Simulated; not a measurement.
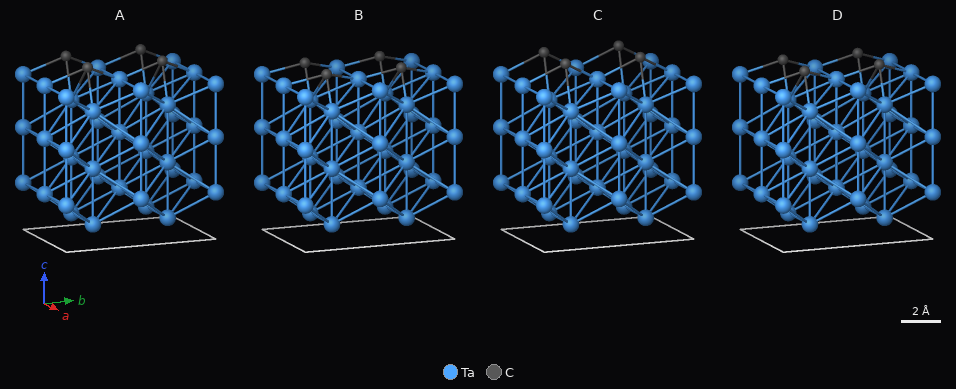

4 geometries from one constrained relaxation of a slab of composition Ta6C (cut from the Fm-3m phase), in shuffled order. A ball-and-stick model of the 2 × 2 repeat of the cell, outlined in the plane, without the vacuum, seen slightly off an axis.

Case: C over the place (1/4, 2/4) of the surface cell, its height relaxed. The slab is the (1 1 0) face of Ta with C on it. 6 atoms are held fixed.

The calculation used DFT PBEsol, scalar-relativistic, plane waves, PAW. Settings: plane-wave cutoff 420 eV; k-point mesh 10 × 7 × 1; occupations gaussian; smearing width 0.1 eV; no spin polarisation; dipole correction; atoms relaxed in a fixed cell; force threshold 0.02 eV/Å; at most 25 steps.

### Order the frames from highest to lowest energy.

C, A, D, B. They are steps 0, 1, 2, 5, at +1.413 eV per cell of the calculation, +0.715 eV per cell of the calculation, +0.182 eV per cell of the calculation relative to the last. The energy falls by 1.413 eV per cell of the calculation in 5 geometry steps. Largest force component left free by the constraints: 3.8 eV/Å at the start, 0.0018 eV/Å at the end. The atom that moves furthest is the C atom (0.55 Å along the normal (−c)). Ta stays in place. The lattice vectors keep their values. Some distances before and after: C–Ta 2.473 → 1.952 Å, C–Ta 3.236 → 2.858 Å, C–Ta 2.491 → 2.291 Å. Bond angles that change, for instance: Ta–C–Ta 113.9° → 131.4°, Ta–C–Ta 69.6° → 83.4°.

Limits of the set-up: the periodic images lie only 3.0 Å apart, so the values are limited by the cell's size.

Cost: the PBEsol relaxation behind this (7 atoms in its input) took 2.3 min on 2 threads of Arm Neoverse V2, with a peak memory of 0.67 GiB. Launch command: `dft run input.yaml --threads 2 --pin off --max-ram 5120MiB --backend cpu --events-out ev --progress --plain --runs-dir out`. The host was shared, so the time is rough. The program was a development build.
